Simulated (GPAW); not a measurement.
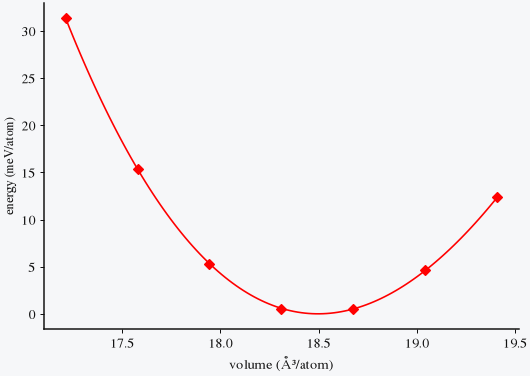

The plot gives the computed energy against volume for VS₂, space group P-3m1 (No. 164).

The given structure:
```cif
data_structure
_symmetry_space_group_name_H-M 'P 1'
_symmetry_Int_Tables_number 1
_cell_length_a 3.2697
_cell_length_b 3.2697
_cell_length_c 5.9331
_cell_angle_alpha 90.000
_cell_angle_beta 90.000
_cell_angle_gamma 120.000
_cell_volume 54.93
loop_
_atom_site_label
_atom_site_type_symbol
_atom_site_fract_x
_atom_site_fract_y
_atom_site_fract_z
_atom_site_occupancy
V1 V 0.00000 0.00000 0.00000 1
S1 S 0.33333 0.66667 0.23938 1
S2 S 0.66667 0.33333 0.76062 1
```

Computed with GPAW 26.7.0: PAW DFT in plane waves, on a grid or in atomic orbitals, collinear spins; energies at scaled volumes of the given cell, shape and fractions fixed, counted from the fit's minimum, third-order Birch-Murnaghan fit. Level: PBE, collinear spin.

```
         setting                                                value
          k mesh                                                6×6×3
     occupations                                          Fermi–Dirac
  smearing width                                              0.05 eV
      potentials  GPAW PAW data sets (gpaw data 1.2.1), other valence
     wave cutoff                                               600 eV
program settings                                             basis pw
```

From this curve and the settings, what does the calculation give for the pressure and cell moment at the same points?

The pressure falls from 8.26 GPa at volume 17.21 Å³/atom to −4.20 GPa at 19.41 Å³/atom, and changes sign near 18.48 Å³/atom. The cell moment rises from 0.46 μB at volume 17.21 Å³/atom to 0.82 μB at 19.41 Å³/atom.

```tsv
volume (Å³/atom)	pressure (GPa)	cell moment (μB)
17.21	8.26	0.46
17.58	5.56	0.54
17.94	3.12	0.59
18.31	0.90	0.64
18.68	-1.02	0.70
19.04	-2.70	0.77
19.41	-4.20	0.82
```

Caveats: coarse k mesh; shape and atomic fractions are frozen while scaling, which makes layered, chain and framework solids too stiff.

Time and hardware: the PBE equation of state behind this (3 atoms in its input) took 2.7 min on one thread of AMD EPYC 7B13 (Zen 3). The host was shared, so the time is rough.
